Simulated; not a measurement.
CsTaWO$_{6}$

```cif
data_structure
_symmetry_space_group_name_H-M 'P 1'
_symmetry_Int_Tables_number 1
_cell_length_a 7.3103
_cell_length_b 7.3750
_cell_length_c 10.4016
_cell_angle_alpha 90.000
_cell_angle_beta 90.000
_cell_angle_gamma 90.000
_cell_volume 560.79
loop_
_atom_site_label
_atom_site_type_symbol
_atom_site_fract_x
_atom_site_fract_y
_atom_site_fract_z
_atom_site_occupancy
Cs1 Cs 0.50000 0.25000 0.37242 1
Cs2 Cs 0.00000 0.75000 0.87242 1
Cs3 Cs 0.00000 0.25000 0.12758 1
Cs4 Cs 0.50000 0.75000 0.62758 1
Ta1 Ta 0.00000 0.00000 0.50000 1
Ta2 Ta 0.50000 0.50000 0.00000 1
Ta3 Ta 0.50000 0.00000 0.00000 1
Ta4 Ta 0.00000 0.50000 0.50000 1
W1 W 0.25000 0.75000 0.25000 1
W2 W 0.75000 0.25000 0.75000 1
W3 W 0.25000 0.25000 0.75000 1
W4 W 0.75000 0.75000 0.25000 1
O1 O 0.00000 0.25000 0.80755 1
O2 O 0.50000 0.75000 0.30755 1
O3 O 0.00000 0.25000 0.43654 1
O4 O 0.50000 0.75000 0.93654 1
O5 O 0.18945 0.43147 0.62756 1
O6 O 0.68945 0.93147 0.12756 1
O7 O 0.31055 0.56853 0.12756 1
O8 O 0.81055 0.06853 0.62756 1
O9 O 0.18945 0.06853 0.62756 1
O10 O 0.68945 0.56853 0.12756 1
O11 O 0.31055 0.93147 0.12756 1
O12 O 0.81055 0.43147 0.62756 1
O13 O 0.00000 0.75000 0.19245 1
O14 O 0.50000 0.25000 0.69245 1
O15 O 0.50000 0.25000 0.06346 1
O16 O 0.00000 0.75000 0.56346 1
O17 O 0.31055 0.06853 0.87244 1
O18 O 0.81055 0.56853 0.37244 1
O19 O 0.18945 0.93147 0.37244 1
O20 O 0.68945 0.43147 0.87244 1
O21 O 0.31055 0.43147 0.87244 1
O22 O 0.81055 0.93147 0.37244 1
O23 O 0.18945 0.56853 0.37244 1
O24 O 0.68945 0.06853 0.87244 1
```

Space group Imma; a cell that goes back to a database of computed crystals (as listed there, or changed since), not necessarily the ambient phase; started from the database structure prototype, which need not be the ambient phase.

Method: DFT, PBE0, plane waves, PAW.

Core electrons are frozen (PAW), and the valence fields are smoothed inside the atomic spheres.

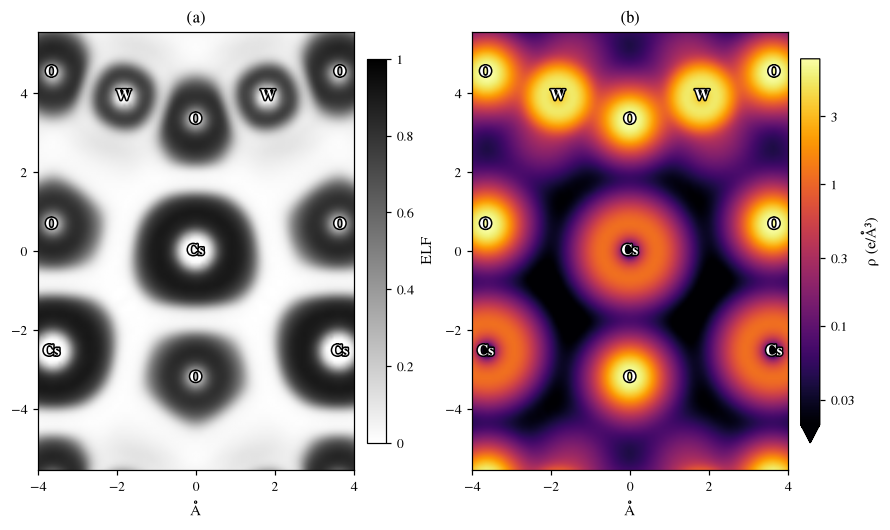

Figure 1. (a) electron localisation function; (b) valence electron density on the (010) plane of the conventional cell.

### What does the map show?

- Atoms in the plane: Cs, W and O.
- W–O (1.92 Å): ρ at the midpoint is about 1.1 e/Å³; the ELF peaks at about 0.80 in the valence shell of O, 0.6 Å from its nucleus, and drops to about 0.25 between the two atoms.
- Cs–O (3.21 Å): ρ at the midpoint is about 0.09 e/Å³, with its minimum of 0.07 e/Å³ about 1.8 Å from Cs; the ELF is about 0.05 at the midpoint (an ionic contact with no shared pair).
- Cs–O (3.33 Å): the density is about 0.07 e/Å³ at the midpoint, with its minimum of 0.06 e/Å³ about 1.8 Å from Cs; the ELF is about 0.05 at the midpoint; a largely ionic contact.
- Cs–O (3.72 Å): ρ is about 0.03 e/Å³ halfway; the ELF is about 0 at the midpoint (an ionic contact with no shared pair).
- Between the atoms the lowest density in this plane is 0.01 e/Å³.
- The features right at Cs and W lie inside the PAW spheres, where the map follows smoothed inner orbitals and isn't to be read closely.

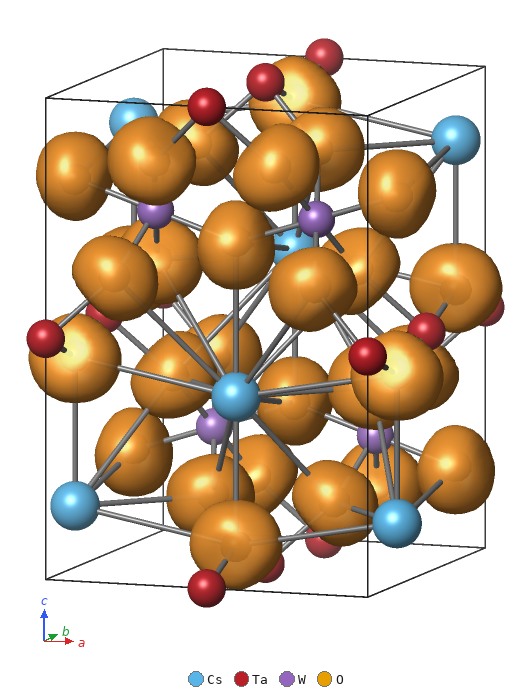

Figure 2. Isosurface of the electron localisation function at 0.65 (orange), seen slightly off an axis. Only the valence region is drawn (cores and ρ < 0.01 e/Å³ removed). Sticks mark near contacts.

### Where are the electrons localised?

At this value the surface marks out 24 regions wrapped around O (the valence shell of each), counted in one cell of 36 atoms. Any copies at cell faces, edges or corners count once.


W–O (1.90 Å): the ELF peaks at about 0.80 in the valence shell of O, 0.6 Å from its nucleus, and drops to about 0.25 between the two atoms. Ta–O (1.96 Å): the ELF peaks at about 0.80 in the valence shell of O, 0.6 Å from its nucleus, and drops to about 0.20 between the two atoms; no localised pair shows between them.

### Does the calculation give a band gap?

It is gapped, with a Kohn–Sham gap of 5.0 eV at the computed k-points (the band edges may lie off the mesh, which would make the gap smaller).

The PBE0 single point behind this (18 atoms in its input) took 3.8 min on one NVIDIA H100 GPU, with 4 threads of AMD EPYC 7R13 (Zen 3). The host was shared, so the time is rough. The program was a development build.
